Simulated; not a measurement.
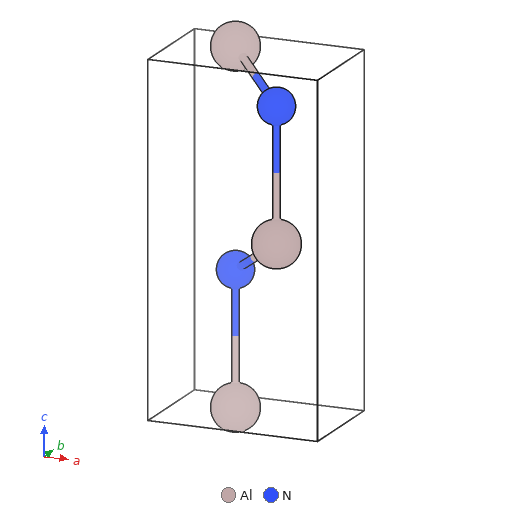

System: AlN, space group P6_3mc (No. 186). The picture shows the conventional cell.

Starting cell:
```yaml
crystal:
  lattice:
    - [3.13020, 0.00000, 0.00000]
    - [-1.56510, 2.71080, 0.00000]
    - [0.00000, 0.00000, 5.01800]
  atoms:
    - { symbol: Al, position: [0.66667, 0.33333, 0.49920] }
    - { symbol: Al, position: [0.33333, 0.66667, 0.99920] }
    - { symbol: N, position: [0.66667, 0.33333, 0.88080] }
    - { symbol: N, position: [0.33333, 0.66667, 0.38080] }
```

Calculation: volume, enthalpy and cell of a crystal along a series of hydrostatic pressures at zero temperature, keeping its symmetry; changes are against the given cell; the k mesh follows the cell and the gap; plane waves with PAW datasets, Γ-centred k mesh. Level: PBE, no spin polarisation.

```json
{"setting": "wave cutoff", "value": "420 eV"}
{"setting": "occupations", "value": "Gaussian"}
{"setting": "k mesh at zero pressure", "value": "12×12×6"}
{"setting": "smearing width at zero pressure", "value": "0.02 eV"}
```

The change of b equals the change of a.

What does the calculation give for the volume change, band gap, change of a and change of c against applied pressure? The applied pressure takes the values −3, 0, 3, 8, 15, 30, 60 GPa.

The volume change falls from 1.65 % at applied pressure −3 GPa to −19.02 % at 60 GPa. The band gap stays open and runs from 3.899 eV at applied pressure −3 GPa to 5.032 eV at 60 GPa, with its largest value, 5.057 eV, at 30 GPa. The change of a falls from 0.51 % at applied pressure −3 GPa to −5.70 % at 60 GPa. The change of c falls from 0.61 % at applied pressure −3 GPa to −8.92 % at 60 GPa.

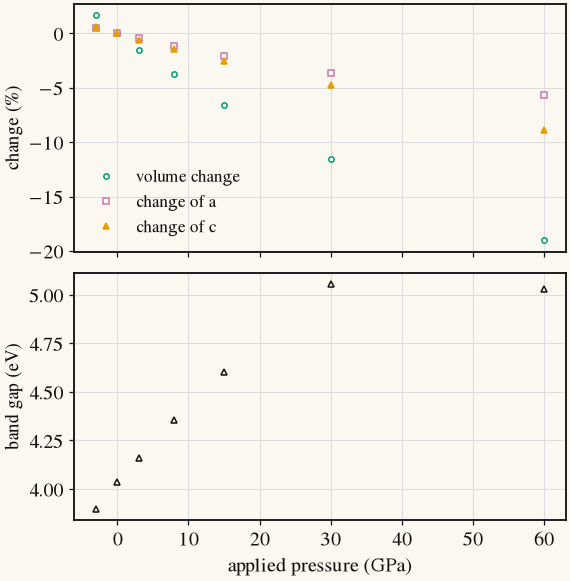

Limits of the calculation: far from the equilibrium volume.

Timing: 7 timed runs behind this (inputs of 4 atoms) took 4.9 to 33 s of wall time each (median 20 s), on 1 to 4 threads of Arm Neoverse V1. For example: PBE cell relaxation, 4.9 s on 4 threads. Launch command of the longest: `dft run input.yaml --threads 1 --pin off --max-ram 2560MiB --backend cpu --events-out ev --progress --plain --runs-dir out`. The hosts were shared with other jobs. The program was a development build.
